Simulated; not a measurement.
**Run report: Zn18O19 (charge −2), geometry relaxation (part 3 of 3)**

Zn18O19 (defect cell, 37 atoms in the cell, total charge −2); DFT PBE, scalar-relativistic, plane waves, PAW, no spin polarisation; cutoff 420 eV, 2×2×2 k-mesh, Gaussian smearing of 0.02 eV. The structure derives from a Materials Project entry. It belongs to a series of runs on one base structure; here: O_i, charge -2, atoms relaxed at the host's cell.

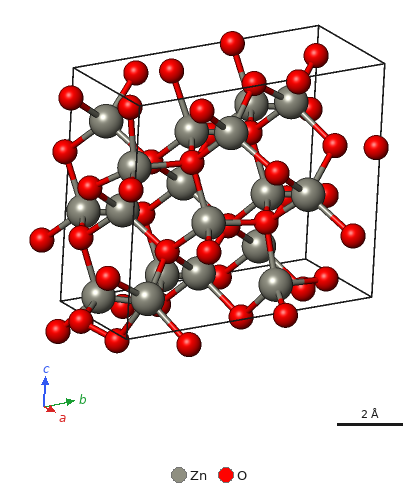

Figure 1. The geometry at step 3 of the log (ball-and-stick view of the cell of the calculation, seen slightly off an axis; bonded neighbours outside the cell are drawn too).

Trajectory as extended XYZ (Å, eV, eV/Å), 4 frames, from step=1 to step=4:
```
37
Lattice="-0.0000 -5.6801 -5.2932 -4.9191 2.8400 -5.2932 4.9191 2.8400 -5.2932" Properties=species:S:1:pos:R:3:forces:R:3 step=1 energy=-70508.13889
Zn    0.0323   -1.6946   -2.5333    0.0312   0.1506   0.0428
Zn   -1.6715    0.8784   -2.7295    0.2925  -0.0994   0.0263
Zn   -1.6138    0.9122   -7.9843    0.0441   0.0447   0.0663
Zn    1.6312    0.8928   -7.9944   -0.0291   0.0517   0.0301
Zn    1.6211    0.8870   -2.6924    0.0188   0.1006  -0.0548
Zn   -3.0201   -2.0395   -7.8268   -0.0920  -0.0335   0.1049
Zn   -0.0168   -1.9547   -7.9859    0.0085  -0.1137   0.0334
Zn   -0.0069    3.7376   -7.9811    0.0956  -0.0546  -0.0849
Zn    3.0480   -2.0625   -7.8822   -0.1836  -0.2907   0.0934
Zn   -1.5821   -0.9892   -5.2922    0.0707   0.0712   0.0146
Zn   -3.2469    1.8853   -5.2959    0.1120   0.0078   0.1344
Zn    1.6514   -0.9789   -5.3184   -0.0580   0.0135   0.0134
Zn    0.0397    1.8657  -10.7035   -0.0112   0.0021   0.1205
Zn    0.0054    1.8468   -5.3526   -0.0451  -0.0217   0.0903
Zn   -0.0090   -3.8589   -5.5945   -0.1687   0.0732   0.0547
Zn   -1.6188   -0.9958  -10.6114    0.0178  -0.0362  -0.0048
Zn    3.2292    1.8664   -5.2999    0.1205  -0.0113   0.0169
Zn    1.6456   -1.0345  -10.5865   -0.0351  -0.0470  -0.0176
O     0.0107    3.8242  -11.1347   -0.0931  -0.0354   0.0107
O     3.2211   -1.9775  -11.3440    0.0113   0.0086   0.1298
O    -1.6405    0.8967   -5.9663   -0.0547  -0.0366  -0.0706
O     1.6382    0.8984   -5.9831   -0.0015  -0.0678  -0.0867
O    -3.2480   -1.9271  -11.2839    0.1013  -0.0700   0.1136
O     1.7213    0.8612  -11.1340   -0.0715   0.0231  -0.0413
O     0.0296   -1.9238   -5.9904    0.0064  -0.0268   0.1017
O     0.0009   -1.9452  -11.2762    0.0137   0.0787   0.0142
O    -1.6388    0.8970  -11.2353    0.1048   0.0529  -0.0121
O     3.2965    1.8317   -8.5965   -0.0438  -0.1364  -0.0179
O     1.6736   -0.9826  -13.8692   -0.5360   0.1188  -0.2818
O    -3.2390    1.8758   -8.6255    0.0545  -0.0708  -0.0395
O     0.0153    1.8522   -8.6509    0.0158   0.0494  -0.0757
O    -0.0185   -3.8475   -8.6265    0.0486   0.0031  -0.0537
O     0.4186    2.0815  -13.2956    0.2285   0.0140   0.1279
O    -1.5906   -0.9774   -8.6253    0.0399   0.1608  -0.0975
O    -1.6634   -1.0562  -13.9050   -0.0660   0.0062   0.0629
O     1.5654   -0.9975   -8.6015   -0.0435   0.1046  -0.0841
O    -0.5286    1.5783  -14.3017    0.0965   0.0163  -0.3798
37
Lattice="-0.0000 -5.6801 -5.2932 -4.9191 2.8400 -5.2932 4.9191 2.8400 -5.2932" Properties=species:S:1:pos:R:3:forces:R:3 step=2 energy=-70508.16238
Zn    0.0383   -1.6863   -2.5306    0.0228   0.0914   0.0297
Zn   -1.6748    0.8791   -2.7313    0.2016  -0.0655   0.0286
Zn   -1.6069    0.9167   -7.9822    0.0178   0.0129   0.0467
Zn    1.6293    0.8934   -7.9942   -0.0049   0.0241   0.0313
Zn    1.6194    0.8877   -2.6881    0.0066   0.0675  -0.0253
Zn   -3.0200   -2.0388   -7.8263   -0.0695  -0.0184   0.0725
Zn   -0.0183   -1.9584   -7.9815   -0.0016  -0.0720   0.0251
Zn   -0.0099    3.7332   -7.9839    0.0880  -0.0285  -0.0547
Zn    3.0417   -2.0700   -7.8861   -0.1176  -0.1871   0.0500
Zn   -1.5809   -0.9878   -5.2894    0.0492   0.0428   0.0111
Zn   -3.2435    1.8840   -5.2950    0.0845   0.0216   0.1050
Zn    1.6532   -0.9800   -5.3185   -0.0398   0.0076   0.0112
Zn    0.0408    1.8673  -10.7011   -0.0107  -0.0034   0.0697
Zn    0.0041    1.8449   -5.3509   -0.0196  -0.0090   0.0698
Zn   -0.0132   -3.8589   -5.5952   -0.1246   0.0504   0.0509
Zn   -1.6158   -0.9933  -10.6120    0.0047  -0.0272   0.0070
Zn    3.2316    1.8633   -5.2984    0.0907  -0.0084   0.0011
Zn    1.6421   -1.0344  -10.5895   -0.0263  -0.0331  -0.0078
O     0.0114    3.8239  -11.1330   -0.0842  -0.0233  -0.0043
O     3.2187   -1.9796  -11.3412    0.0025   0.0065   0.0696
O    -1.6408    0.8947   -5.9679   -0.0380  -0.0249  -0.0523
O     1.6383    0.8959   -5.9850   -0.0087  -0.0445  -0.0658
O    -3.2461   -1.9275  -11.2763    0.0793  -0.0504   0.0624
O     1.7201    0.8632  -11.1346   -0.0401   0.0084  -0.0314
O     0.0298   -1.9247   -5.9839    0.0106  -0.0124   0.0598
O     0.0000   -1.9457  -11.2782    0.0107   0.0488   0.0084
O    -1.6341    0.8996  -11.2399    0.0705   0.0391  -0.0113
O     3.2964    1.8275   -8.5942   -0.0365  -0.0804  -0.0131
O     1.6558   -0.9789  -13.8765   -0.3467   0.0674  -0.1789
O    -3.2316    1.8766   -8.6262    0.0350  -0.0484  -0.0299
O     0.0185    1.8536   -8.6551    0.0083   0.0374  -0.0543
O    -0.0186   -3.8491   -8.6269    0.0161  -0.0006  -0.0426
O     0.4257    2.0870  -13.2977    0.1187  -0.0021   0.0463
O    -1.5878   -0.9713   -8.6262    0.0378   0.1052  -0.0680
O    -1.6673   -1.0616  -13.9037   -0.0539   0.0249   0.0430
O     1.5601   -0.9959   -8.6051   -0.0138   0.0684  -0.0532
O    -0.5238    1.5762  -14.3048    0.0816   0.0156  -0.2055
37
Lattice="-0.0000 -5.6801 -5.2932 -4.9191 2.8400 -5.2932 4.9191 2.8400 -5.2932" Properties=species:S:1:pos:R:3:forces:R:3 step=3 energy=-70508.13214 accepted=F
Zn    0.0570   -1.6560   -2.5263    0.0280  -0.1863  -0.0502
Zn   -1.6753    0.8729   -2.7265   -0.0072   0.0021   0.0074
Zn   -1.5939    0.9239   -7.9762   -0.0116  -0.0054   0.0039
Zn    1.6335    0.8892   -7.9895    0.0116  -0.0135   0.0120
Zn    1.6161    0.9036   -2.6666    0.0019   0.0112  -0.0104
Zn   -2.9957   -2.0389   -7.8174   -0.1558   0.1195  -0.0489
Zn   -0.0037   -1.9668   -7.9601    0.0127  -0.0031  -0.0069
Zn   -0.0086    3.7379   -7.9899   -0.0091   0.0152   0.0111
Zn    3.0309   -2.0872   -7.8798    0.1371   0.0689  -0.0572
Zn   -1.5864   -0.9839   -5.2875    0.0191  -0.0302   0.0040
Zn   -3.2444    1.8877   -5.2859   -0.0160   0.0258   0.0003
Zn    1.6532   -0.9879   -5.3068   -0.0094  -0.0210   0.0128
Zn    0.0454    1.8692  -10.6735    0.0082   0.0044  -0.0386
Zn   -0.0079    1.8404   -5.3477   -0.0030   0.0003   0.0095
Zn   -0.0666   -3.8699   -5.5934    0.0348   0.0065   0.1040
Zn   -1.6293   -0.9884  -10.6002   -0.0165   0.0049   0.0110
Zn    3.2280    1.8393   -5.3018    0.0179   0.0120   0.0053
Zn    1.6096   -1.0406  -10.5944    0.0208   0.0132   0.0041
O     0.0059    3.8109  -11.1444   -0.0189   0.0024   0.0149
O     3.1851   -1.9977  -11.3301   -0.0609  -0.0358  -0.1106
O    -1.6584    0.8884   -5.9723    0.0399   0.0248   0.0154
O     1.6227    0.8816   -5.9900   -0.0043   0.0064   0.0051
O    -3.2633   -1.9210  -11.2530    0.0287  -0.0058  -0.0187
O     1.7073    0.8636  -11.1427   -0.0100  -0.0161   0.0105
O     0.0269   -1.9356   -5.9590    0.0072   0.0304  -0.0215
O    -0.0237   -1.9477  -11.2835    0.0035  -0.0121   0.0066
O    -1.6174    0.9106  -11.2411    0.0006  -0.0011   0.0252
O     3.2977    1.8158   -8.5946   -0.0327   0.0302   0.0052
O     1.6292   -0.9681  -13.8861    0.0032  -0.0436   0.0020
O    -3.2064    1.8959   -8.6183    0.0218   0.0442  -0.0129
O     0.0300    1.8618   -8.6492    0.0067   0.0052  -0.0118
O    -0.0261   -3.8512   -8.6306    0.0042  -0.0003   0.0046
O     0.5168    2.1389  -13.4681    0.8870   0.5147   0.8705
O    -1.5547   -0.9585   -8.6188    0.0447  -0.0026  -0.0128
O    -1.6755   -1.0600  -13.9067   -0.0222  -0.0533   0.0136
O     1.5701   -0.9955   -8.6126   -0.0649   0.0077   0.0071
O    -0.4862    1.5491  -14.2858   -0.8974  -0.5202  -0.7655
37
Lattice="-0.0000 -5.6801 -5.2932 -4.9191 2.8400 -5.2932 4.9191 2.8400 -5.2932" Properties=species:S:1:pos:R:3:forces:R:3 step=4 energy=-70508.18067
Zn    0.0518   -1.6668   -2.5255    0.0039  -0.0117  -0.0085
Zn   -1.6759    0.8753   -2.7301    0.0037   0.0002   0.0040
Zn   -1.5952    0.9219   -7.9786   -0.0047  -0.0032  -0.0031
Zn    1.6286    0.8913   -7.9943    0.0036  -0.0089   0.0033
Zn    1.6101    0.8927   -2.6786    0.0078  -0.0044   0.0148
Zn   -3.0154   -2.0387   -7.8216   -0.0120   0.0141  -0.0037
Zn   -0.0198   -1.9676   -7.9715    0.0006   0.0096   0.0067
Zn   -0.0113    3.7297   -7.9929   -0.0038  -0.0017   0.0007
Zn    3.0281   -2.0860   -7.8918   -0.0013   0.0002   0.0162
Zn   -1.5757   -0.9833   -5.2863   -0.0017  -0.0090   0.0000
Zn   -3.2343    1.8891   -5.2864   -0.0042   0.0056  -0.0013
Zn    1.6570   -0.9825   -5.3177    0.0123  -0.0107  -0.0015
Zn    0.0477    1.8717  -10.6972   -0.0090  -0.0102  -0.0210
Zn    0.0024    1.8435   -5.3476    0.0004   0.0022  -0.0034
Zn   -0.0349   -3.8604   -5.5828    0.0017   0.0082  -0.0041
Zn   -1.6166   -0.9888  -10.6113   -0.0073   0.0140   0.0000
Zn    3.2351    1.8533   -5.2995    0.0117  -0.0043  -0.0029
Zn    1.6270   -1.0386  -10.5947   -0.0055   0.0122   0.0024
O     0.0110    3.8252  -11.1340   -0.0066   0.0090   0.0072
O     3.2053   -1.9860  -11.3365    0.0127   0.0013   0.0009
O    -1.6446    0.8925   -5.9728    0.0015  -0.0011  -0.0005
O     1.6341    0.8892   -5.9930   -0.0068   0.0055   0.0019
O    -3.2484   -1.9243  -11.2635    0.0021  -0.0020  -0.0049
O     1.7212    0.8633  -11.1360    0.0090  -0.0080   0.0069
O     0.0327   -1.9296   -5.9714    0.0016   0.0045  -0.0025
O    -0.0086   -1.9460  -11.2855    0.0056  -0.0093   0.0010
O    -1.6204    0.9073  -11.2491   -0.0124  -0.0023   0.0065
O     3.2963    1.8176   -8.5930   -0.0072   0.0153   0.0006
O     1.6249   -0.9720  -13.8866    0.0122  -0.0040   0.0021
O    -3.2155    1.8814   -8.6287    0.0002   0.0088  -0.0003
O     0.0256    1.8581   -8.6642   -0.0034   0.0021   0.0031
O    -0.0255   -3.8521   -8.6316   -0.0068  -0.0013  -0.0107
O     0.4552    2.1061  -13.3145   -0.0284  -0.0167  -0.0249
O    -1.5763   -0.9606   -8.6294    0.0097  -0.0075   0.0052
O    -1.6804   -1.0681  -13.9037    0.0041   0.0007  -0.0006
O     1.5538   -0.9953   -8.6129    0.0034   0.0026   0.0073
O    -0.5073    1.5634  -14.2959    0.0132   0.0002   0.0031
```

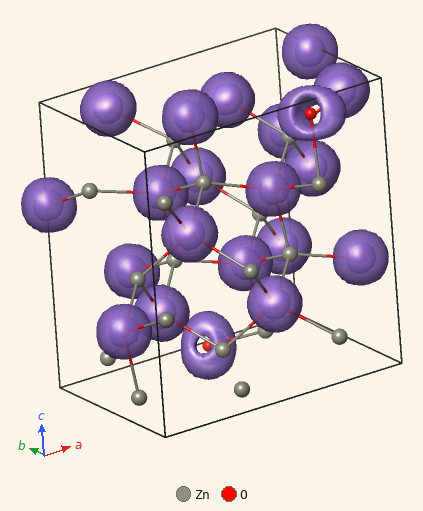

Figure 2. Isosurface of the electron localisation function at 0.75 (purple), seen slightly off an axis. Core shells and regions of very low density are left out. Sticks mark near contacts. The outline is the calculation cell. Profiles from the grid: O–O (1.48 Å): the ELF peaks at about 0.70 between the atoms. Zn–O (1.95 Å): the ELF is about 0.25 at the midpoint. The plotted fields are those of the smooth pseudo-waves, so they aren't physical inside the PAW spheres.

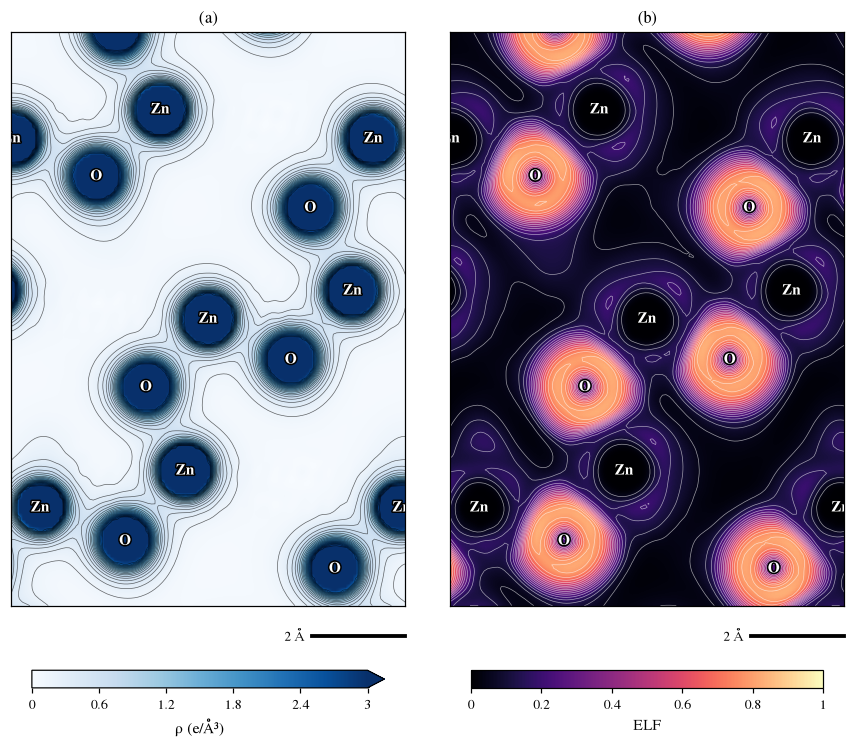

Figure 3. (a) valence electron density; (b) electron localisation function on the (101̄) plane of the calculation cell. The section cuts through Zn and O sites. Zn–O (1.97 Å): ρ is about 0.61 e/Å³ halfway; the ELF is about 0.25 at the midpoint. Zn–O (1.98 Å): ρ is about 0.59 e/Å³ halfway; the ELF is about 0.25 at the midpoint. Zn–O (2.01 Å): ρ is about 0.56 e/Å³ halfway; the ELF is about 0.25 at the midpoint. Away from the nuclei the density in this plane falls to 0.006 e/Å³ at its lowest.

Summary:

- outcome: converged
- electrons treated: 332
- free energy: −70508.1807 eV
- Fermi energy: 9.767 eV
- gap on the k-point mesh: 1.20 eV
- final volume: 443.69 Å³
- largest force (length of the vector) at the end: 0.041 eV/Å
- wall time: 67 s (CPU time 8.2 min)
- peak memory: 2 GiB

Hardware: 8 threads of Arm Neoverse V1. The machine was shared with other jobs. The program was a development build.
